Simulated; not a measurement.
**Nudged elastic band, with input and output: Ga8HN8 (charge +1) (part 3 of 3)**

The same run, continued: Ga8HN8 (defect cell, 17 atoms in the cell, total charge +1); DFT PBE, scalar-relativistic, plane waves, PAW, no spin polarisation; cutoff 420 eV, 3×3×3 k-mesh, Gaussian smearing of 0.02 eV. The structure derives from a Materials Project entry. It belongs to a series of runs on one base structure; here: climbing-image band for the jump of H by 1.15 A.

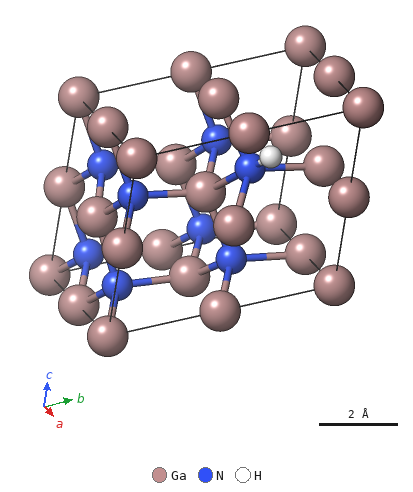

The starting structure (ball-and-stick view of the cell of the calculation, seen slightly off an axis). An atom can appear more than once, as a periodic image.

### Output, continued
```
  k-point 13: bands = ["-6.3969", "-5.8780", "-5.7400", "-5.6453", "-5.5616", "-5.4787", "-5.4348", "-5.3894", "-4.4205", "-4.3600", "-4.3182", "-4.3117", "-4.2368", "-4.2134", "-4.1915", "-4.1841", "-4.1114", "-4.0756", "-3.9226", "-3.8964", "-3.8772", "-3.8605", "-3.8450", "-3.8314", "-3.8225", "-3.8106", "-3.8047", "-3.7958", "-3.7758", "-3.7527", "-3.7438", "-3.7397", "-3.7263", "-3.7064", "-3.6921", "-3.6812", "-3.6290", "-3.6182", "-3.6038", "-3.5618", "-3.5399", "-3.4060", "-3.3180", "-2.7866", "-2.6300", "-2.2179", "-2.1245", "-1.9409", "2.7609", "3.2928", "3.6106", "3.9647", "4.0144", "4.4896", "4.9410", "5.0699", "5.4242", "5.5753", "5.7371", "6.0271", "6.3563", "6.9134", "6.9909", "7.2955", "7.4813", "7.5616", "7.6159", "7.8560", "7.8951", "7.9512", "8.0580", "8.8750", "13.2847", "13.9304", "14.1362", "14.3955", "14.9855", "15.1322", "15.5680", "15.7970", "16.1384", "16.5068", "16.6353", "16.7575", "16.9182", "17.1087", "17.2018", "17.5871", "17.9068"]
this run last wrote the band of iteration 7 to [file]
--- NEB band (5 images, 7 band iterations, 184 SCF iterations) ---
  forward barrier  = 0.849845 eV
  backward barrier = 0.849845 eV
  lagrangian_above_aufbau_ev (what the smearing adds, to first order; not taken off the barriers): saddle image -0.000000 eV, end points -0.000000 and -0.000000 eV
  climbing image's point = of an order that was not read
  energies are F+E_penalty+E_count in eV, relative to image 0
  image     s (Å)  Δ vs image 0  max|band force component| (eV/Å)
      0    0.0000      0.000000                                 —
      1    0.4246      0.158770                          1.626e-2
  *   2    0.8493      0.849845                          3.887e-3
      3    1.2739      0.158290                          1.625e-2
      4    1.6984     -0.000000                                 —
  climbing-image geometry (image 2):
  cell:  # Å, volume = 188.2036 Å³
    - [4.5484769843, 0.0, 4.5484769843]
    - [0.0, -4.5484769843, 4.5484769843]
    - [4.5484769843, -4.5484769843, 0.0]
  atoms:
    - { symbol: Ga, position: [0.009299677355618097, 0.49917055498352336, 0.502646811493764] }
    - { symbol: Ga, position: [0.00904976476620808, 0.009044799803814197, 0.49096049296381555] }
    - { symbol: Ga, position: [0.5086279331460359, 0.5086229098032384, 0.49115060021834045] }
    - { symbol: Ga, position: [0.4991755205281872, 0.009294758794296698, 0.5026468069582766] }
    - { symbol: Ga, position: [0.009400021782624723, 0.4991863730978246, 0.9888342641819969] }
    - { symbol: Ga, position: [0.001666433456400927, 0.0016615431324247126, 0.9983398124189947] }
    - { symbol: Ga, position: [0.46932455577777543, 0.4693197663233193, 1.030538831673308] }
    - { symbol: Ga, position: [0.49919134317582126, 0.009395068723008437, 0.9888342397870203] }
    - { symbol: N, position: [0.10985935163574145, 0.6268333888504759, 0.13167261616448567] }
    - { symbol: N, position: [0.12845460712830314, 0.12844966588692436, 0.11769685179252057] }
    - { symbol: N, position: [0.6343145331148536, 0.6343096300701971, 0.08002876388567137] }
    - { symbol: N, position: [0.6268382863733782, 0.10985451254581236, 0.13167259632715994] }
    - { symbol: N, position: [0.14096877984013212, 0.6341215335966995, 0.6124552971882053] }
    - { symbol: N, position: [0.12844871101843763, 0.1284437645716105, 0.6254194683474262] }
    - { symbol: N, position: [0.6343561680998332, 0.6343512417501297, 0.6515073215577187] }
    - { symbol: N, position: [0.6341265122909201, 0.1409637807135255, 0.6124553082425581] }
    - { symbol: H, position: [0.6669205550097284, 0.6669158035031761, 0.8332008206987385] }
```

### The last band as extended XYZ (Å, eV, eV/Å)
```
17
Lattice="4.5485 0.0000 4.5485 0.0000 -4.5485 4.5485 4.5485 -4.5485 0.0000" Properties=species:S:1:pos:R:3:forces:R:3 image=0 energy=-33368.47383
Ga    2.3200   -4.4487    2.3201    0.0007  -0.0014   0.0001
Ga    2.2597   -2.2596    0.0095   -0.0004  -0.0006   0.0011
Ga    4.5140   -4.5138    4.5139   -0.0025   0.0026  -0.0025
Ga    4.4489   -2.3201    2.3200    0.0021  -0.0005   0.0009
Ga    4.5580   -6.8081    2.2597    0.0013  -0.0003  -0.0002
Ga    4.5484   -4.5485    0.0000   -0.0018   0.0014  -0.0016
Ga    6.8685   -6.8686    4.4488    0.0010   0.0000   0.0017
Ga    6.8082   -4.5580    2.2597   -0.0001  -0.0010   0.0005
N     1.1161   -3.4033    3.4033    0.0006  -0.0006   0.0005
N     1.1285   -1.1284    1.1284    0.0003  -0.0006   0.0005
N     3.4234   -3.4234    5.6857    0.0009  -0.0006  -0.0016
N     3.4033   -1.1163    3.4033    0.0003  -0.0004   0.0005
N     3.4234   -5.6856    3.4234    0.0008   0.0016   0.0007
N     3.4033   -3.4033    1.1162    0.0003  -0.0006   0.0005
N     5.8120   -5.8120    5.8120   -0.0003   0.0006  -0.0005
N     5.6858   -3.4234    3.4234   -0.0016  -0.0006   0.0007
H     6.4163   -6.4157    6.4159   -0.0017   0.0008  -0.0012
17
Lattice="4.5485 0.0000 4.5485 0.0000 -4.5485 4.5485 4.5485 -4.5485 0.0000" Properties=species:S:1:pos:R:3:forces:R:3 image=1 energy=-33368.31506
Ga    2.3254   -4.5173    2.3301    0.0180   0.0704   0.0261
Ga    2.2643   -2.2642    0.0695   -0.0055   0.0055  -0.0303
Ga    4.5086   -4.5085    4.5774   -0.0754   0.0754  -0.1244
Ga    4.5173   -2.3253    2.3301   -0.0704  -0.0180   0.0261
Ga    4.5332   -6.7859    2.2855    0.0044  -0.0653  -0.0619
Ga    4.5433   -4.5433    0.0145    0.0162  -0.0163  -0.0135
Ga    6.8645   -6.8645    4.3231    0.1220  -0.1220   0.1248
Ga    6.7860   -4.5331    2.2855    0.0653  -0.0044  -0.0619
N     1.0975   -3.4317    3.3671    0.0211   0.0179   0.0503
N     1.1150   -1.1150    1.1605    0.0221  -0.0221  -0.0282
N     3.3624   -3.3624    5.6995    0.3156  -0.3156  -0.1752
N     3.4317   -1.0975    3.3671   -0.0179  -0.0211   0.0503
N     3.4261   -5.6836    3.4944    0.0316  -0.0648  -0.0766
N     3.4170   -3.4169    1.1614   -0.0036   0.0036  -0.0011
N     5.8641   -5.8641    5.8156    0.0512  -0.0511   0.1129
N     5.6836   -3.4260    3.4944    0.0648  -0.0316  -0.0767
H     6.5797   -6.5797    6.1676   -0.5593   0.5593   0.2596
17
Lattice="4.5485 0.0000 4.5485 0.0000 -4.5485 4.5485 4.5485 -4.5485 0.0000" Properties=species:S:1:pos:R:3:forces:R:3 image=2 energy=-33367.62399
Ga    2.3286   -4.5567    2.3128    0.0031   0.0002   0.0031
Ga    2.2743   -2.2743    0.0823   -0.0007   0.0007  -0.0012
Ga    4.5475   -4.5474    4.6269    0.0021  -0.0021   0.0013
Ga    4.5568   -2.3286    2.3128   -0.0002  -0.0031   0.0031
Ga    4.5404   -6.7682    2.3133   -0.0025   0.0006  -0.0028
Ga    4.5485   -4.5485    0.0151    0.0008  -0.0008  -0.0019
Ga    6.8221   -6.8221    4.2694    0.0043  -0.0043  -0.0038
Ga    6.7683   -4.5404    2.3133   -0.0006   0.0025  -0.0028
N     1.0986   -3.4500    3.3508    0.0006   0.0008   0.0018
N     1.1196   -1.1196    1.1685    0.0004  -0.0004   0.0009
N     3.2492   -3.2492    5.7703   -0.0010   0.0010   0.0034
N     3.4501   -1.0986    3.3508   -0.0008  -0.0006   0.0018
N     3.4269   -5.6700    3.5255   -0.0014  -0.0006  -0.0018
N     3.4290   -3.4289    1.1685   -0.0006   0.0006  -0.0002
N     5.8487   -5.8487    5.7707   -0.0026   0.0026   0.0001
N     5.6700   -3.4269    3.5255    0.0006   0.0014  -0.0018
H     6.8233   -6.8232    6.0669   -0.0014   0.0014   0.0009
17
Lattice="4.5485 0.0000 4.5485 0.0000 -4.5485 4.5485 4.5485 -4.5485 0.0000" Properties=species:S:1:pos:R:3:forces:R:3 image=3 energy=-33368.31554
Ga    2.3109   -4.5639    2.2852   -0.0637   0.0040  -0.0591
Ga    2.2843   -2.2843    0.0695    0.0042  -0.0042  -0.0296
Ga    4.5880   -4.5880    4.5771    0.0792  -0.0793  -0.1185
Ga    4.5639   -2.3109    2.2853   -0.0040   0.0637  -0.0592
Ga    4.5798   -6.7715    2.3301    0.0701   0.0158   0.0316
Ga    4.5536   -4.5536    0.0141   -0.0142   0.0142  -0.0059
Ga    6.7809   -6.7809    4.3231   -0.1223   0.1223   0.1289
Ga    6.7716   -4.5798    2.3301   -0.0159  -0.0701   0.0316
N     1.1169   -3.4511    3.3674    0.0172   0.0243   0.0458
N     1.1316   -1.1316    1.1618    0.0022  -0.0022  -0.0091
N     3.2331   -3.2331    5.8160   -0.0489   0.0490   0.1080
N     3.4511   -1.1169    3.3674   -0.0243  -0.0172   0.0458
N     3.4133   -5.6709    3.4945   -0.0660   0.0307  -0.0806
N     3.4335   -3.4335    1.1604   -0.0212   0.0212  -0.0286
N     5.7345   -5.7345    5.6995   -0.3169   0.3169  -0.1801
N     5.6709   -3.4133    3.4945   -0.0307   0.0659  -0.0806
H     7.0661   -7.0661    6.1677    0.5552  -0.5552   0.2597
17
Lattice="4.5485 0.0000 4.5485 0.0000 -4.5485 4.5485 4.5485 -4.5485 0.0000" Properties=species:S:1:pos:R:3:forces:R:3 image=4 energy=-33368.47383
Ga    2.2888   -4.5389    2.2597   -0.0005   0.0010  -0.0001
Ga    2.2888   -2.2889    0.0095    0.0002   0.0003   0.0013
Ga    4.5831   -4.5831    4.5140    0.0025  -0.0026  -0.0025
Ga    4.5390   -2.2889    2.2597   -0.0011   0.0006  -0.0004
Ga    4.6482   -6.7768    2.3200   -0.0017   0.0000   0.0010
Ga    4.5485   -4.5485    0.0000    0.0016  -0.0014  -0.0018
Ga    6.7769   -6.7769    4.4489   -0.0009   0.0005   0.0021
Ga    6.7769   -4.6482    2.3200   -0.0001   0.0014   0.0007
N     1.1452   -3.4322    3.4033   -0.0005   0.0004   0.0003
N     1.1452   -1.1452    1.1161   -0.0005   0.0006   0.0006
N     3.2850   -3.2850    5.8120    0.0005  -0.0006  -0.0003
N     3.4323   -1.1452    3.4033   -0.0005   0.0006   0.0003
N     3.4113   -5.6736    3.4234    0.0016   0.0006   0.0009
N     3.4201   -3.4201    1.1285   -0.0005   0.0006   0.0003
N     5.6736   -5.6736    5.6858   -0.0007   0.0006  -0.0016
N     5.6736   -3.4114    3.4234   -0.0007  -0.0016   0.0008
H     7.2295   -7.2297    6.4163    0.0012  -0.0008  -0.0017
```

This output came from the following input.

### The input
```yaml
crystal:
  lattice:
    - [4.5484769843, 0.0, 4.5484769843]
    - [0.0, -4.5484769843, 4.5484769843]
    - [4.5484769843, -4.5484769843, 0.0]
  atoms:
    - { symbol: Ga, position: [0.0210401008, 0.4890384848, 0.4890266188] }
    - { symbol: Ga, position: [0.001060481, 0.0010338748, 0.4957513379] }
    - { symbol: Ga, position: [0.4962131022, 0.4961817028, 0.4962019034] }
    - { symbol: Ga, position: [0.489045522, 0.021018096, 0.4890581502] }
    - { symbol: Ga, position: [0.0010492828, 0.4957442228, 1.0010402038] }
    - { symbol: Ga, position: [-7.3493e-06, 8.392e-07, 0.9999981577] }
    - { symbol: Ga, position: [0.4890269323, 0.4890514076, 1.0210330211] }
    - { symbol: Ga, position: [0.4957525325, 0.0010420646, 1.0010596139] }
    - { symbol: "N", position: [0.1226938487, 0.6255267621, 0.1226936643] }
    - { symbol: "N", position: [0.124049195, 0.1240387822, 0.1240470858] }
    - { symbol: "N", position: [0.6250073493, 0.6250066034, 0.1276388709] }
    - { symbol: "N", position: [0.6255157815, 0.1227081887, 0.1227141021] }
    - { symbol: "N", position: [0.1276457054, 0.6249991608, 0.6250018423] }
    - { symbol: "N", position: [0.1227058414, 0.1226997593, 0.6255225793] }
    - { symbol: "N", position: [0.6388886368, 0.638893438, 0.6388925226] }
    - { symbol: "N", position: [0.6250177379, 0.1276256383, 0.625019696] }
    - { symbol: H, position: [0.7053469283, 0.7052175383, 0.7052945103] }
total_charge: 1
basis:
  ecutwfc: 420
  xc_grid: 2
kpoints:
  mp_grid: { grid: [3, 3, 3], shift: [0.0, 0.0, 0.0] }
hamiltonian:
  xc: pbe
scf:
  occupations: { method: gaussian, width: 0.02 }
output:
  forces: true
neb:
  images: 3
  f_tol: 0.05
  max_iterations: 70
  order_check: false
  final_atoms:
    - { symbol: Ga, position: [0.0010596139, 0.4957525325, 0.5021457889] }
    - { symbol: Ga, position: [0.0010402038, 0.0010492828, 0.5021662906] }
    - { symbol: Ga, position: [0.4962019034, 0.4962131022, 0.5114032916] }
    - { symbol: Ga, position: [0.4957513379, 0.001060481, 0.5021543064] }
    - { symbol: Ga, position: [0.0210330211, 0.4890269323, 1.000888639] }
    - { symbol: Ga, position: [-1.8423e-06, -7.3493e-06, 1.0000083524] }
    - { symbol: Ga, position: [0.4890581502, 0.489045522, 1.0008782318] }
    - { symbol: Ga, position: [0.4890266188, 0.0210401008, 1.0008947956] }
    - { symbol: "N", position: [0.1227141021, 0.6255157815, 0.1290619278] }
    - { symbol: "N", position: [0.1226936643, 0.1226938487, 0.1290857249] }
    - { symbol: "N", position: [0.6388925226, 0.6388886368, 0.0833254026] }
    - { symbol: "N", position: [0.6255225793, 0.1227058414, 0.1290718201] }
    - { symbol: "N", position: [0.1276388709, 0.6250073493, 0.6223471764] }
    - { symbol: "N", position: [0.1240470858, 0.124049195, 0.627864937] }
    - { symbol: "N", position: [0.625019696, 0.6250177379, 0.6223369278] }
    - { symbol: "N", position: [0.6250018423, 0.1276457054, 0.6223532915] }
    - { symbol: H, position: [0.7052945103, 0.7053469283, 0.884141023] }
```

Launch command:
```bash
dft run input.yaml --threads 4 --pin off --max-ram 10240MiB --backend cpu --events-out ev --progress --plain --runs-dir out
```

### Summary

```tsv
quantity	value
outcome	converged
highest image above the start	0.850 eV
highest image above the end	0.850 eV
electrons treated	144
hardware	4 threads of Arm Neoverse V2, 24 GiB of memory available, shared host
wall time	3.5 min (CPU time 10 min)
peak memory	1.3 GiB
```

The cell is charged and computed with a neutralising background, so its energy and pressure depend on the cell and aren't those of a real crystal. The order of the saddle point was not checked.
